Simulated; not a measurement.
Input

```
crystal:
  lattice:
    - [0.0, 2.4770934567, 2.4770934567]
    - [2.4770934567, 0.0, 2.4770934567]
    - [2.4770934567, 2.4770934567, 0.0]
  atoms:
    - { symbol: Li, position: [0.0, 0.0, 0.0] }
    - { symbol: Cl, position: [0.5, 0.5, 0.5] }
basis:
  ecutwfc: 500
kpoints:
  mp_grid: { grid: [8, 8, 8] }
hamiltonian:
  xc: r2scan
scf:
  occupations: { method: gaussian, width: 0.02 }
output:
  forces: true
  stress: true
  eigenvalues: true
  write_density: true
  write_potential: true
  elf: true
  volumetric_format: npy
```

Command:

```sh
dft run input.yaml --threads 1 --pin off --max-ram 2560MiB --backend cpu --events-out ev --progress --plain --runs-dir out
```

Below, planes, directions and counts refer to the conventional cell (a = 4.95 Å, b = 4.95 Å, c = 4.95 Å, α = 90.00°, β = 90.00°, γ = 90.00°).

Space group Fm-3m; changed on purpose from its base cell (volume × 0.91); computed pressure about 4 GPa in this cell.

Level of theory: DFT r2SCAN, scalar-relativistic, plane waves, PAW.

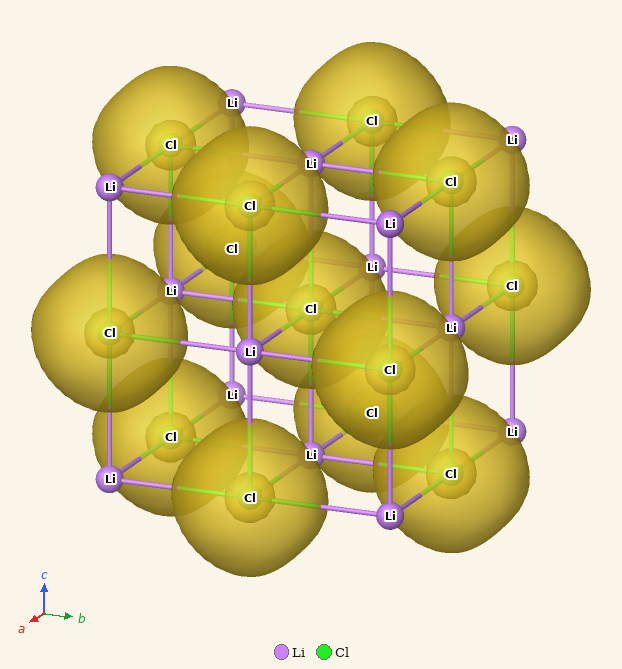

LiCl. Isosurface of the electron localisation function at 0.7 (yellow), seen at an oblique angle. Only the valence region is drawn (cores and ρ < 0.01 e/Å³ removed). Sticks mark near contacts.

Core electrons are frozen (PAW), and the valence fields are smoothed inside the atomic spheres.

Where are the electrons localised?

Answer. The surface consists of four regions wrapped around Cl (the valence shell of each), counted in one cell of 8 atoms. Any copies at cell faces, edges or corners count once. Along the contacts the grid gives the following. Li–Cl (2.48 Å): the ELF peaks at about 0.90 in the valence shell of Cl, 0.8 Å from its nucleus, and falls to about 0 next to Li; a largely ionic contact.

Metal or insulator at this level of theory?

Answer. It is gapped, with a Kohn–Sham gap of 7.6 eV on the k-point mesh, an upper bound to the gap of this method.

Time and hardware: a run of the r2SCAN single point behind this (2 atoms in its input) took 11 s of wall time on one thread of Intel Xeon at 2.5 GHz (Skylake/Cascade Lake), with a peak memory of 0.37 GiB. The host was shared, and the program was a development build.
